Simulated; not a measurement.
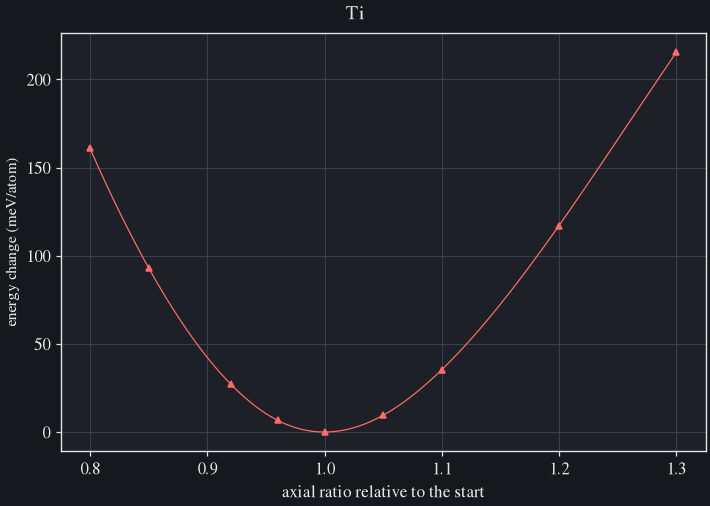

Figure. Energy change against relative axial ratio for Ti, space group P6_3/mmc (No. 194).

The energy change is 161 meV/atom at relative axial ratio 0.80 and 215 meV/atom at 1.30; the lowest computed point is at relative axial ratio 1.00 (0 meV/atom).

Method: deformation of a crystal at fixed volume, lengths along the axis scaled against those across it, fractional coordinates fixed, by plane-wave density functional theory with PAW datasets, free energies less that of the undisturbed cell; scalar-relativistic. Level: PBE, no spin polarisation.

- wave cutoff: 420 eV
- k mesh: 24×24×14
- occupations: Gaussian
- smearing width: 0.15 eV
- k shift: (0, 0, 0) (mesh steps)
- start: relaxed
- path: axial
- axis direction: (0, 0, 1) (Cartesian unit vector)

Starting cell:
```xyz
2
Lattice="2.9385 0.0000 0.0000 -1.4692 2.5448 0.0000 0.0000 0.0000 4.6506" Properties=species:S:1:pos:R:3 pbc="T T T"
Ti    0.0000    1.6965    1.1627
Ti    1.4692    0.8483    3.4880
```

Note: the atomic fractions, and in a volume scan the shape, are frozen while scaling, which makes layered, chain and framework solids too stiff.

Timing: 9 of the runs behind this (PBE single point; inputs of 2 atoms) needed 12 to 18 s of wall time each (median 13 s), on one thread of Arm Neoverse V1. Launch command: `dft run input.yaml --threads 1 --pin off --max-ram 2560MiB --backend cpu --events-out ev --progress --plain --runs-dir out`. The hosts were shared, so the times are rough. The program was a development build.
